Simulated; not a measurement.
System: LiCl, space group Fm-3m (No. 225).

The given structure:
```
CELL_PARAMETERS angstrom
0.00000 2.56476 2.56476
2.56476 0.00000 2.56476
2.56476 2.56476 0.00000
ATOMIC_POSITIONS crystal
Li 0.00000 0.00000 0.00000
Cl 0.50000 0.50000 0.50000
```

Method: deformation of a crystal at fixed volume, lengths along the axis scaled against those across it, fractional coordinates fixed, by plane-wave density functional theory with PAW datasets, free energies less that of the undisturbed cell; scalar-relativistic. Level: r2SCAN, no spin polarisation.

wave cutoff 500 eV; k mesh 8×8×8; occupations Gaussian; smearing width 0.05 eV; k shift (0, 0, 0) (mesh steps); start as given; path tetragonal; axis direction (0, 0, 1) (Cartesian unit vector).

Predict the energy change against relative axial ratio. The relative axial ratio takes the values 0.650, 0.707, 0.780, 0.850, 0.920, 0.960, 1.000, 1.050, 1.100, 1.200, 1.300, 1.414, 1.500.

The energy change is 496 meV/atom at relative axial ratio 0.650 and 209 meV/atom at 1.500; the lowest computed point is at relative axial ratio 1.000 (0 meV/atom), in a single well.

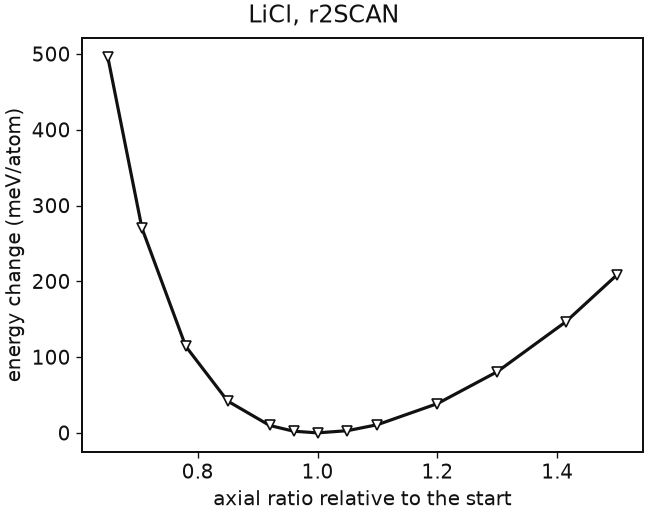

Note: reference crystal is not relaxed.

Cost: 13 of the runs behind this (r2SCAN single point; inputs of 2 atoms) took 2.6 to 4.4 s of wall time each (median 3.9 s), on one thread of Arm Neoverse V1. Launch command: `dft run input.yaml --threads 1 --pin off --max-ram 2560MiB --backend cpu --events-out ev --progress --plain --runs-dir out`. The hosts were shared with other jobs. The program was a development build.
